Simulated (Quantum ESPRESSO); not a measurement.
# Single-point calculation, with input and output: Ta$_{2}$N (part 3 of 3)

Continued. System: Ta$_{2}$N (P-3m1, 3 atoms in the cell). Method: Kohn-Sham DFT of a periodic cell, PBEsol, DFT+U, GBRV 1.5 PBEsol, no spin polarisation (Quantum ESPRESSO 7.5); cutoff 761.92 eV, 10×10×6 k-mesh, fermi-dirac of 0.05 eV. The structure derives from a Materials Project entry.

Geometry of the input (Å; fractional positions):
```
3.1129  0.0000  0.0000
-1.5564  2.6958  0.0000
0.0000  0.0000  4.8698
Ta 0.3333  0.6667  0.2547
Ta 0.6667  0.3333  0.7453
N  0.0000  0.0000  0.0000
```

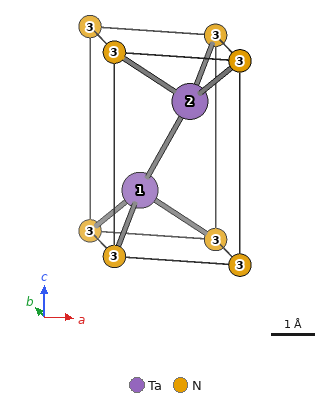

The input geometry (ball-and-stick view of the cell of the calculation, seen slightly off an axis; atoms are numbered from 1 in the order of the input).

The program's output, continued:
```
   -49.1370 -49.1325 -15.9524 -15.8653 -15.5457 -15.5319 -15.4691 -15.4532
     2.5514  11.6324  12.2076  13.0474  15.9692  16.7412  17.2400  19.1928
    20.1660  20.7009  21.7656  22.3069  22.9344  23.8883  25.3362  26.2246
    30.8344  32.5747

          k = 0.1360 0.5496 0.0000 (  1956 PWs)   bands (ev):

   -49.1463 -49.1010 -15.9821 -15.8797 -15.8178 -15.6454 -15.4455 -15.3919
     2.7260  11.1136  12.6576  12.9879  15.3179  16.4738  17.3780  20.1733
    21.0832  21.8421  22.4961  22.9996  23.8180  24.4985  25.1582  27.0830
    29.8230  30.9047

          k = 0.1360 0.5496 0.1449 (  1955 PWs)   bands (ev):

   -49.1446 -49.1042 -16.0569 -15.8592 -15.7490 -15.6382 -15.4703 -15.3849
     2.6905  11.3571  12.6444  12.9896  15.5539  16.3048  17.3099  19.3318
    20.7809  21.8744  22.4942  22.8903  23.6358  25.2428  25.5404  28.5369
    28.9057  31.1489

          k = 0.1360 0.5496 0.2898 (  1957 PWs)   bands (ev):

   -49.1380 -49.1131 -16.0916 -15.9285 -15.6472 -15.5768 -15.5120 -15.3961
     2.6709  11.4927  12.5956  12.9372  15.8142  16.5363  17.6901  18.3486
    20.5171  21.4601  22.2519  23.1915  23.4333  25.4079  25.9498  27.7368
    30.2066  30.5508

          k = 0.1360 0.5496-0.4347 (  1958 PWs)   bands (ev):

   -49.1285 -49.1234 -16.0659 -15.9984 -15.5934 -15.5831 -15.4608 -15.4482
     2.6867  11.3234  12.5663  12.9513  16.1989  16.5527  17.5236  18.8686
    20.4315  20.9370  22.2967  23.0389  23.7183  24.9065  25.8576  27.3374
    29.0554  31.5046

          k = 0.1360 0.7067 0.0000 (  1951 PWs)   bands (ev):

   -49.1352 -49.1013 -16.0821 -15.8843 -15.7763 -15.6972 -15.4682 -15.4633
     2.8135  11.0137  12.8352  12.8827  15.0250  16.6344  17.6129  20.8187
    21.2513  22.5440  23.1875  23.3530  23.9412  24.0370  25.5306  27.4643
    28.9232  30.0008

          k = 0.1360 0.7067 0.1449 (  1953 PWs)   bands (ev):

   -49.1340 -49.1039 -16.1187 -15.9293 -15.7354 -15.6511 -15.4986 -15.4326
     2.7883  11.0939  12.7907  12.9316  15.3151  16.5765  17.4997  19.9623
    21.2034  22.4249  23.1104  23.2365  23.9368  24.6352  25.9903  28.2531
    28.5216  29.8085

          k = 0.1360 0.7067 0.2898 (  1955 PWs)   bands (ev):

   -49.1296 -49.1108 -16.1501 -16.0204 -15.6836 -15.5547 -15.5337 -15.4124
     2.7646  11.0967  12.7413  12.9228  15.9266  16.7809  17.5494  18.8095
    20.9951  21.9909  22.7167  23.4451  23.9220  25.3211  26.5197  27.6148
    29.0222  29.6081

          k = 0.1360 0.7067-0.4347 (  1956 PWs)   bands (ev):

   -49.1237 -49.1178 -16.1351 -16.0872 -15.6222 -15.6149 -15.4490 -15.4414
     2.7659  11.0072  12.7133  12.9164  16.3101  16.9967  17.6375  18.3926
    20.9343  21.5924  22.5639  23.6567  23.9098  25.4475  26.6905  27.0575
    28.5071  29.9558

          k = 0.2720 0.4711 0.0000 (  1961 PWs)   bands (ev):

   -49.1470 -49.1010 -15.9361 -15.8665 -15.8441 -15.6126 -15.4914 -15.3811
     2.7101  11.3024  12.6277  12.8915  15.8960  16.0141  17.1117  19.9737
    20.8400  22.0439  22.4678  22.5347  24.3095  24.5404  24.6007  28.2857
    28.9673  31.3126

          k = 0.2720 0.4711 0.1449 (  1960 PWs)   bands (ev):

   -49.1444 -49.1047 -15.9880 -15.8946 -15.7328 -15.6393 -15.5049 -15.3696
     2.7044  11.3905  12.5748  12.8220  15.9723  16.2058  17.2408  19.4229
    20.8338  21.7261  22.5882  22.6395  23.8822  24.8446  24.9111  27.4185
    30.1431  30.7496

          k = 0.2720 0.4711 0.2898 (  1960 PWs)   bands (ev):

   -49.1370 -49.1141 -16.0267 -15.9271 -15.6570 -15.6164 -15.5194 -15.3776
     2.6931  11.6140  12.3462  12.7874  16.3260  16.3768  17.5292  18.7385
    20.4569  21.1030  22.7154  23.0473  23.4721  24.6192  25.4622  27.3888
    29.6305  31.2860

          k = 0.2720 0.4711-0.4347 (  1974 PWs)   bands (ev):

   -49.1279 -49.1243 -16.0284 -15.9565 -15.6286 -15.6277 -15.4456 -15.4348
     2.6875  11.7910  12.1677  12.7800  16.3511  16.8208  17.2547  18.9755
    19.8043  20.8801  22.9553  23.1654  23.5635  24.0253  25.8613  27.3381
    29.9354  30.7478

          k = 0.2720 0.6281 0.0000 (  1961 PWs)   bands (ev):

   -49.1325 -49.1008 -16.0189 -15.8688 -15.7790 -15.7074 -15.5479 -15.4629
     2.8149  11.3550  12.6458  12.9186  15.6628  16.3458  16.9804  20.3417
    21.5222  21.9835  22.4410  23.1095  24.1543  24.9815  25.8709  27.9205
    29.1793  30.7756

          k = 0.2720 0.6281 0.1449 (  1957 PWs)   bands (ev):

   -49.1312 -49.1033 -16.0465 -15.9195 -15.7512 -15.6666 -15.5685 -15.4276
     2.8038  11.4303  12.5543  12.9029  15.9194  16.3996  17.0011  19.7684
    21.3265  21.8529  22.5666  23.2595  24.0032  24.9407  26.3317  28.1258
    29.1281  30.6488

          k = 0.2720 0.6281 0.2898 (  1959 PWs)   bands (ev):

   -49.1268 -49.1099 -16.0806 -15.9778 -15.7583 -15.6485 -15.5098 -15.3952
     2.7975  11.4900  12.3368  12.8491  16.4011  16.7522  17.3474  18.7780
    20.7405  21.5430  22.9923  23.1463  23.9678  25.1501  26.7743  27.4979
    29.0144  30.0842

          k = 0.2720 0.6281-0.4347 (  1958 PWs)   bands (ev):

   -49.1206 -49.1171 -16.0751 -16.0267 -15.7175 -15.7035 -15.4241 -15.4186
     2.8025  11.4289  12.2702  12.8226  16.7640  16.9533  17.4494  18.7149
    20.0064  21.4762  22.9015  23.7539  23.9189  24.7815  26.9928  27.1899
    28.6975  29.7598

          k = 0.2720 0.7852 0.0000 (  1969 PWs)   bands (ev):

   -49.1246 -49.1031 -16.0621 -15.8510 -15.7721 -15.7097 -15.5667 -15.5193
     2.8472  11.4100  12.5403  13.0020  15.5484  16.5157  17.0755  20.5637
    21.2945  22.1245  22.9785  23.0033  23.5981  25.4069  26.5703  28.4447
    28.5862  30.5913

          k = 0.2720 0.7852 0.1449 (  1958 PWs)   bands (ev):

   -49.1237 -49.1051 -16.0721 -15.9066 -15.8185 -15.6127 -15.6010 -15.4643
     2.8474  11.3628  12.4787  12.9752  15.7738  16.6626  17.1525  20.2374
    21.1452  22.0183  22.5496  23.3396  23.7917  25.1457  27.1393  27.6759
    29.0366  30.0306

          k = 0.2720 0.7852 0.2898 (  1958 PWs)   bands (ev):

   -49.1210 -49.1100 -16.0897 -16.0018 -15.8075 -15.6673 -15.4892 -15.4084
     2.8477  11.2878  12.3496  12.9047  16.3676  17.0013  17.3529  19.2138
    21.1139  21.4689  22.4917  23.5001  24.2900  24.9010  26.9467  28.0100
    28.5209  29.7295

          k = 0.2720 0.7852-0.4347 (  1948 PWs)   bands (ev):

   -49.1178 -49.1142 -16.0865 -16.0553 -15.7548 -15.7339 -15.4146 -15.4131
     2.8478  11.2585  12.2838  12.8622  16.9217  17.0321  17.6418  18.4440
    21.0855  21.1935  22.4137  23.7073  24.2917  25.1583  26.6430  27.8096
    28.5978  29.6208

          k = 0.4080 0.7067 0.0000 (  1955 PWs)   bands (ev):

   -49.1182 -49.1055 -16.0339 -15.8431 -15.7773 -15.6715 -15.6483 -15.5512
     2.8590  11.7445  12.2631  13.0994  15.9507  16.4613  16.6972  20.3566
    21.1620  22.2319  22.3389  23.1433  23.3418  26.2217  27.3319  28.5738
    28.8842  30.6032

          k = 0.4080 0.7067 0.1449 (  1963 PWs)   bands (ev):

   -49.1178 -49.1068 -16.0199 -15.9147 -15.8370 -15.6803 -15.5774 -15.4904
     2.8659  11.6816  12.1652  13.0610  16.1445  16.6406  16.8520  20.2690
    20.9944  21.6391  22.4892  23.1918  23.5906  25.9040  27.6523  28.0904
    28.7551  30.6393

          k = 0.4080 0.7067 0.2898 (  1951 PWs)   bands (ev):

   -49.1165 -49.1101 -16.0123 -15.9886 -15.8841 -15.7425 -15.4644 -15.4165
     2.8799  11.5832  11.9610  12.9851  16.6125  17.0573  17.1948  19.8822
    20.2204  21.1678  22.8210  23.3388  24.1606  25.3624  26.8392  27.7364
    28.9664  30.5707

          k = 0.4080 0.7067-0.4347 (  1958 PWs)   bands (ev):

   -49.1145 -49.1131 -16.0307 -16.0119 -15.8472 -15.8058 -15.4042 -15.4029
     2.8868  11.5504  11.8512  12.9473  16.9220  17.3034  17.4142  19.5674
    19.7088  21.0097  23.0088  23.6231  24.6263  24.8699  26.5893  26.9957
    29.4913  30.4452

          k = 0.0000 0.1570-0.1449 (  1924 PWs)   bands (ev):

   -49.1770 -49.1266 -16.1144 -15.5253 -15.4945 -15.4425 -15.3645 -15.2921
     2.1821  10.9185  12.7273  13.2047  15.3089  17.5677  18.5560  19.1472
    19.1571  20.0229  21.1381  21.3420  21.3816  23.4937  24.8897  26.2814
    29.9833  32.0049

          k = 0.0000 0.1570-0.2898 (  1936 PWs)   bands (ev):

   -49.1652 -49.1367 -15.9643 -15.5514 -15.4904 -15.4713 -15.3881 -15.3834
     2.2683  10.6680  12.8621  13.1320  15.8401  17.1604  17.9643  18.7297
    20.0843  20.9686  21.3988  21.6061  22.0575  22.5079  23.4669  25.1235
    30.3631  32.3529

          k = 0.0000 0.3141-0.1449 (  1933 PWs)   bands (ev):

   -49.1656 -49.1168 -16.0516 -15.6759 -15.6002 -15.5449 -15.3821 -15.3048
     2.4094  11.3145  12.0850  13.1727  15.8121  16.7231  17.9898  19.5775
    19.8635  20.1979  21.5006  22.3377  22.6214  23.5380  24.2702  27.0657
    29.6241  32.5014

          k = 0.0000 0.3141-0.2898 (  1943 PWs)   bands (ev):

   -49.1549 -49.1278 -15.9569 -15.7143 -15.5877 -15.5155 -15.4124 -15.3799
     2.4444  11.1722  12.3063  13.1490  16.1296  16.4888  17.6984  19.5221
    20.0539  21.0459  21.1808  22.3811  22.4671  23.1809  23.5805  26.4133
    30.1681  32.7202

          k = 0.0000 0.4711-0.1449 (  1944 PWs)   bands (ev):

   -49.1518 -49.1083 -15.9872 -15.8580 -15.7448 -15.6011 -15.4090 -15.3457
     2.6447  10.9911  12.4121  13.1118  15.3988  16.7420  17.8385  20.4875
    20.5773  21.2698  21.3696  23.0266  23.5497  23.9483  24.1411  26.5999
    29.7045  32.2033

          k = 0.0000 0.4711-0.2898 (  1954 PWs)   bands (ev):

   -49.1427 -49.1193 -15.9941 -15.9108 -15.6391 -15.5649 -15.4467 -15.3882
     2.6338  11.0790  12.4193  13.1587  15.7858  16.4762  17.7941  20.4941
    20.5343  20.7027  21.4721  22.1947  23.4953  24.0727  24.5014  27.0846
    28.9674  33.4130

          k = 0.0000 0.6281-0.1449 (  1957 PWs)   bands (ev):

   -49.1397 -49.1051 -16.0698 -15.9363 -15.7582 -15.6434 -15.4331 -15.4051
     2.7801  10.7671  12.6859  13.0500  15.0346  16.9422  17.9443  20.9407
    21.1054  21.8711  22.4352  23.0409  23.8206  24.3197  25.1153  26.2993
    29.2035  30.6539

          k = 0.0000 0.6281-0.2898 (  1951 PWs)   bands (ev):

   -49.1330 -49.1144 -16.0957 -16.0375 -15.6156 -15.6020 -15.4765 -15.4098
     2.7488  10.8089  12.6365  13.1589  15.5491  16.9664  17.7141  20.0129
    20.7121  21.6924  22.1892  22.7964  24.5171  24.7110  25.2482  26.7579
    28.4095  31.1899

          k =-0.1360 0.3926-0.1449 (  1948 PWs)   bands (ev):

   -49.1566 -49.1104 -16.0066 -15.7795 -15.7054 -15.5714 -15.4261 -15.3273
     2.5591  11.3381  12.2043  13.0726  15.7847  16.4934  17.7394  19.3459
    20.3249  21.1983  21.7410  22.5846  23.2683  23.8540  24.5397  27.0914
    29.8878  31.8563

          k =-0.1360 0.3926-0.2898 (  1951 PWs)   bands (ev):

   -49.1471 -49.1214 -15.9757 -15.8262 -15.6195 -15.5607 -15.4614 -15.3740
     2.5641  11.4296  12.2274  13.0380  16.1318  16.3462  17.6593  19.3074
    20.2158  20.9995  21.8296  22.4314  23.0459  23.5591  24.5625  27.0004
    29.7510  33.2816

          k =-0.1360 0.5496-0.1449 (  1955 PWs)   bands (ev):

   -49.1429 -49.1051 -15.9981 -15.9222 -15.7599 -15.6412 -15.4618 -15.3768
     2.7419  10.9910  12.6325  12.9522  15.3803  16.7360  17.6180  20.3606
    21.1000  21.2910  22.3325  23.4638  23.5388  24.3814  24.7810  26.4916
    29.6599  31.2978

          k =-0.1360 0.5496-0.2898 (  1957 PWs)   bands (ev):

   -49.1354 -49.1150 -16.0289 -15.9921 -15.6608 -15.5835 -15.5032 -15.3851
     2.7222  11.0764  12.5811  12.9631  15.8386  16.7173  17.6011  20.1369
    20.2545  20.9530  22.5093  22.9035  24.0308  24.2537  25.2005  27.0335
    28.7767  31.7371

          k =-0.1360 0.7067-0.1449 (  1953 PWs)   bands (ev):

   -49.1330 -49.1046 -16.0999 -15.9462 -15.7447 -15.6547 -15.4923 -15.4286
     2.8146  10.9315  12.7763  12.8982  15.2121  16.8706  17.6587  20.6105
    21.0628  22.2217  22.7845  23.5791  23.9131  24.5176  25.5389  26.8294
    29.3862  29.6009

          k =-0.1360 0.7067-0.2898 (  1955 PWs)   bands (ev):

   -49.1280 -49.1121 -16.1249 -16.0453 -15.6882 -15.5621 -15.5292 -15.4058
     2.7908  10.9239  12.7078  12.9349  15.7944  17.1025  17.5300  19.4062
    21.0742  21.6346  22.7020  23.4261  24.3208  24.8246  26.2360  26.7225
    28.7436  29.9318

          k =-0.2720 0.6281-0.1449 (  1957 PWs)   bands (ev):

   -49.1305 -49.1037 -16.0178 -15.9510 -15.7526 -15.6713 -15.5622 -15.4253
     2.8200  11.2936  12.5798  12.8788  15.8176  16.5870  17.1112  20.2468
    21.1136  21.5547  22.6415  23.4162  24.0415  25.1081  25.8878  27.0057
    29.8245  30.0760

          k =-0.2720 0.6281-0.2898 (  1959 PWs)   bands (ev):

   -49.1257 -49.1108 -16.0355 -16.0264 -15.7581 -15.6473 -15.5117 -15.3917
     2.8138  11.3107  12.4078  12.8476  16.3398  16.8589  17.2695  19.8839
    19.9126  21.4508  22.9300  23.8195  23.9062  24.6680  26.4709  26.9880
    29.1122  29.9109

     the Fermi energy is    19.3391 ev

!    total energy              =    -303.62744550 Ry
     estimated scf accuracy    <          9.4E-11 Ry
     smearing contrib. (-TS)   =      -0.00100039 Ry
     internal energy E=F+TS    =    -303.62644511 Ry

     The total energy is F=E-TS. E is the sum of the following terms:
     one-electron contribution =     -29.40057797 Ry
     hartree contribution      =      31.96186237 Ry
     xc contribution           =     -89.41928908 Ry
     ewald contribution        =    -216.94554310 Ry
     Hubbard energy            =       0.17710266 Ry

     convergence has been achieved in  10 iterations

     negative rho (up, down):  1.995E-01 0.000E+00

     Forces acting on atoms (cartesian axes, Ry/au):

     atom    1 type  1   force =    -0.00000000   -0.00000000   -0.01110983
     atom    2 type  1   force =     0.00000000    0.00000000    0.01110983
     atom    3 type  2   force =     0.00000000   -0.00000000    0.00000000

     Total force =     0.015712     Total SCF correction =     0.000046

     Computing stress (Cartesian axis) and pressure

     negative rho (up, down):  1.995E-01 0.000E+00
          total   stress  (Ry/bohr**3)                   (kbar)     P=     -106.91
  -0.00074433   0.00000000   0.00000000         -109.49        0.00        0.00
   0.00000000  -0.00074433   0.00000000            0.00     -109.49        0.00
   0.00000000   0.00000000  -0.00069152            0.00        0.00     -101.73

=------------------------------------------------------------------------------=
   JOB DONE.
=------------------------------------------------------------------------------=
```

Key numbers:

| quantity | value |
| --- | --- |
| outcome | converged |
| space group (tolerance 0.01 Å) | P-3m1 (164) |
| electrons treated | 31 |
| free energy | −4131.0618 eV |
| Fermi energy | 19.339 eV |
| gap on the k-point mesh | none (metallic) |
| pressure | −10.69 GPa |
| largest force (length of the vector) | 0.286 eV/Å |
| hardware | 2 threads of Arm Neoverse V1, 24 GiB of memory available, shared host |
| wall time | 41 s (CPU time 79 s) |
| peak memory | 0.48 GiB |

Remarks:

Notes on the run: negative rho. Spin–orbit coupling is left out, which matters for Ta. The cell holds an odd number of electrons but the run has no spin polarisation, so it comes out as a metal. The cell is under a tension of 10.7 GPa at this level, so it is not at its equilibrium volume.
